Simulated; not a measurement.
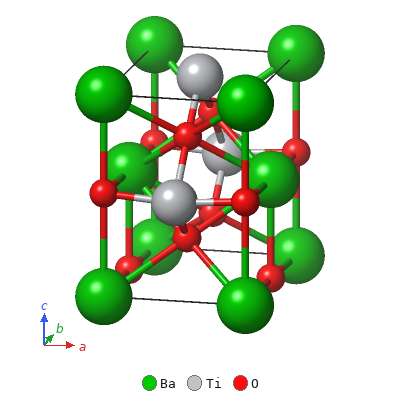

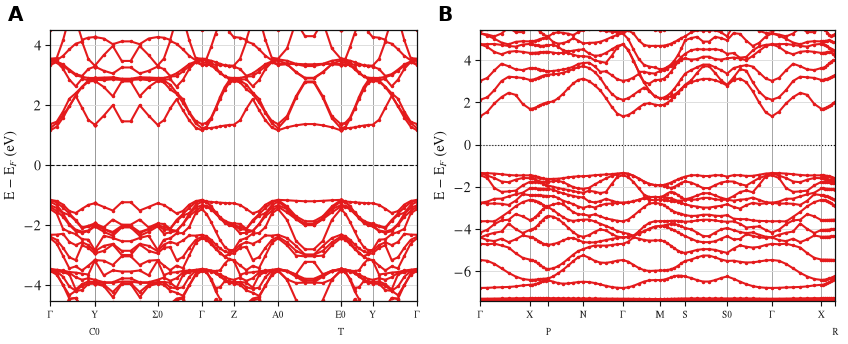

The first picture shows a structure, the second two computed band structures of different materials (energies from the Fermi level, put mid-gap where there is a gap). The structure was calculated with DFT with r2SCAN, PAW plane waves, no spin polarisation.

Which plot belongs to the structure shown?

Answer. A. The structure is BaTiO3, space group Amm2, 10 atoms in the cell, a database entry, rescaled, and the calculation gives a gap of 2.3 eV. The other plot: B is Al2ZnSe4, space group I-4, 7 atoms in the cell, a structure borrowed from another compound (r2SCAN, gap 2.7 eV).

Timing: of two timed runs behind this, the shorter took 2.4 min of wall time and the longer 3.3 min, on one thread of Arm Neoverse V1 or Arm Neoverse V2. Shared hosts; development build.
